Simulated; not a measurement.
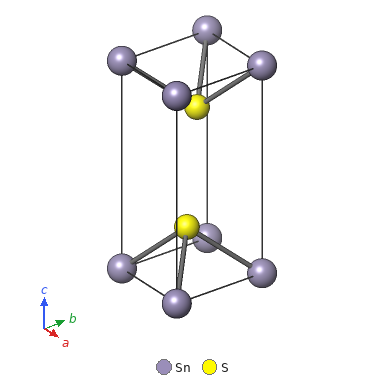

System: SnS₂, space group P-3m1 (No. 164). The picture shows the conventional cell.

Structure:
```xyz
3
Lattice="3.5983 0.0000 0.0000 -1.7992 3.1162 0.0000 0.0000 0.0000 5.4940" Properties=species:S:1:pos:R:3 pbc="T T T"
Sn    0.0000    0.0000    0.0000
S     1.7992    1.0387    1.4499
S     0.0000    2.0775    4.0441
```

Computed with an electronic-structure code: periodic Kohn-Sham DFT of a crystal at fixed atoms, scaled to the stated factor times the given cell; pressure positive in compression. Level: LDA.

method frozen-core PAW; relativity scalar; k mesh 8×8×5; occupations Fermi–Dirac; smearing width 0.01 eV; wave cutoff 420 eV; PAW set soft_2.

V(given) is 20.53 Å³/atom.

Predict the pressure and largest field gradient Vzz against V/V(given). The V/V(given) takes the values 0.94, 0.98, 1.00, 1.01, 1.04.

The pressure falls from 11.0 GPa at V/V(given) 0.94 to −0.3 GPa at 1.04, and changes sign near 1.04. The largest field gradient Vzz rises from −4.481 1e21 V/m² at V/V(given) 0.94 to −4.375 1e21 V/m² at 1.04. The volume at zero pressure from a fit of the pressures is 21.3 Å³/atom. The bulk modulus from that fit is 88.7 GPa.

```
V/V(given)  pressure (GPa)  largest field gradient Vzz (1e21 V/m²)
      0.94            11.0                                  -4.481
      0.98             5.7                                  -4.446
      1.00             3.5                                  -4.425
      1.01             2.5                                  -4.413
      1.04            -0.3                                  -4.375
```

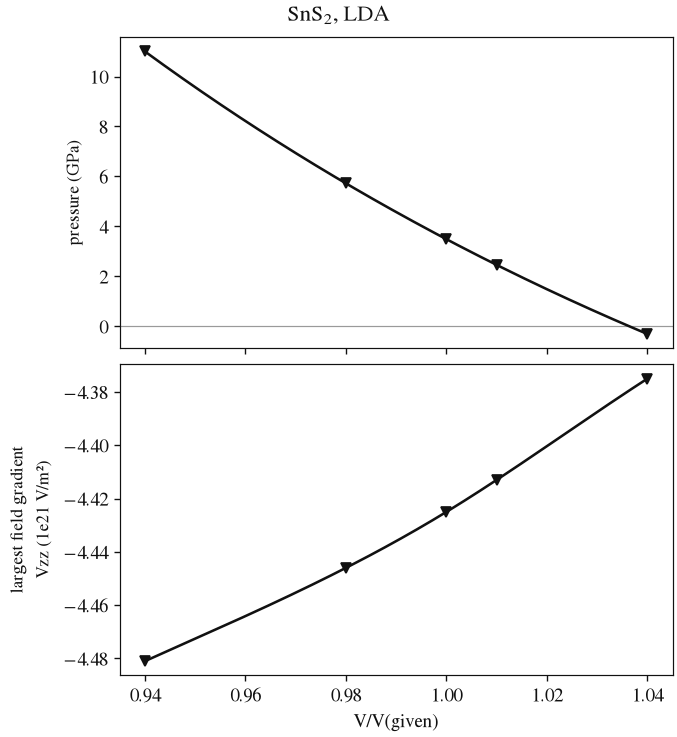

Limits of the calculation: PAW files made with PBE; field gradient without spin-orbit coupling on heavy atoms; the atomic fractions, and in a volume scan the shape, are frozen while scaling, which makes layered, chain and framework solids too stiff.

Timing: 5 timed runs behind this (inputs of 3 atoms) took 2.1 to 18 s of wall time each (median 2.2 s), on one thread of Intel Xeon 6975P-C (Granite Rapids). Launch command: `dft run input.yaml --threads 1 --pin off --max-ram 4096MiB --backend cpu --events-out ev --progress --plain --runs-dir out`. The hosts were shared, so the times are rough. The program was a development build.
